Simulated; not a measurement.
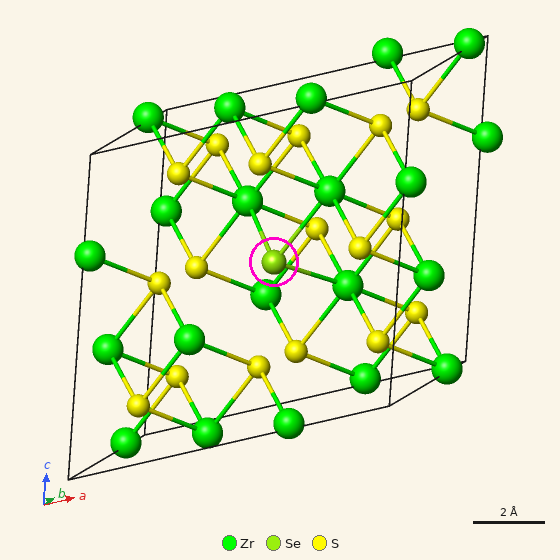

Ball-and-stick representation of a periodic structure, projected slightly off an axis. The wireframe shows the supercell. The host is ZrS2, in a cell of 27 sites, and the cell is neutral. A ring marks the defect's site.

> How does this supercell depart from the perfect host?

Selenium on a sulfur site (a substitutional impurity). It is bonded to three Zr in a trigonal pyramidal arrangement at about 2.7 Å. Not all metal-metal contacts are counted.

The atoms were relaxed in the host's cell with the program, DFT PBE, scalar-relativistic, plane waves, PAW.

The PBE relaxation behind this (27 atoms in its input) took 53 s on 4 threads of virtual AMD Turin (Zen 5), with a peak memory of 2.1 GiB. The machine was shared, and the program was a development build.
